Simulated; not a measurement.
Here is a crystal structure:

```yaml
crystal:
  lattice:
    - [6.61567, 0.00000, 0.00000]
    - [0.00000, 6.61567, 0.00000]
    - [0.00000, 0.00000, 6.61567]
  atoms:
    - { symbol: Ba, position: [0.00000, 0.00000, 0.00000] }
    - { symbol: Te, position: [0.50000, 0.00000, 0.00000] }
    - { symbol: Ba, position: [0.00000, 0.50000, 0.50000] }
    - { symbol: Te, position: [0.50000, 0.50000, 0.50000] }
    - { symbol: Ba, position: [0.50000, 0.00000, 0.50000] }
    - { symbol: Te, position: [0.00000, 0.00000, 0.50000] }
    - { symbol: Ba, position: [0.50000, 0.50000, 0.00000] }
    - { symbol: Te, position: [0.00000, 0.50000, 0.00000] }
```

Question: What crystal do these data define?

Answer: It has the composition BaTe. The structure has Fm-3m (No. 225) symmetry and a face-centred cubic lattice. Type of structure: rock salt (NaCl type). The cell comprises 4 formula units: 4 Ba, 4 Te. The polyhedra are BaTe6 octahedra; they share corners and edges. The Ba atoms are each bonded to six Te in an octahedral arrangement at 3.31 Å. Te is surrounded by six Ba in an octahedral arrangement at 3.31 Å. The bonds build a three-dimensional framework.

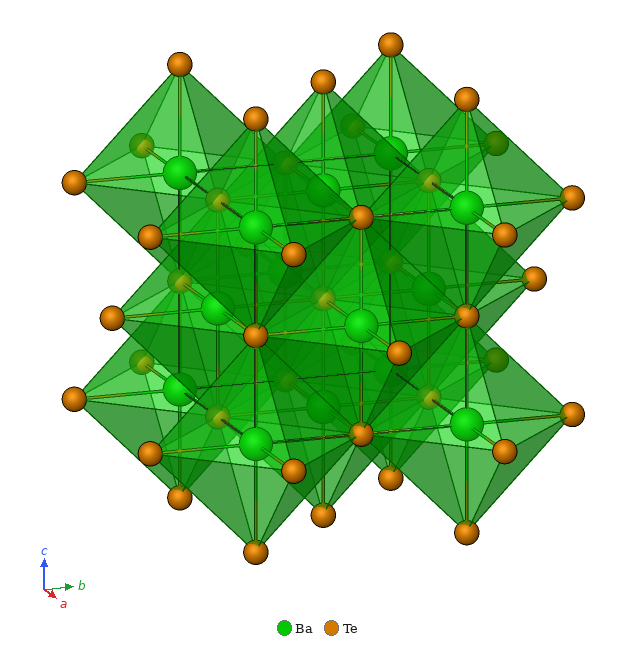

The figure gives a polyhedral picture of the atoms, viewed slightly off an axis. The edges of the conventional unit cell are marked. Some neighbours outside the box are added.

Origin of the cell: a structure as deposited in the Crystallography Open Database. The cell was then strained or its atoms displaced on purpose. A calculation with the program used it as input.

At this level of theory the cell isn't at rest (compressed, at 9 GPa), so its distances can differ from those at equilibrium, the more so the softer the solid.

The PBE single point behind this (2 atoms in its input) took 7.6 s on one thread (processor not recorded). The command was `dft run input.yaml --threads 1 --pin off --max-ram 1331MiB --backend cpu --events-out ev --progress --plain --runs-dir out`. The program was a development build.
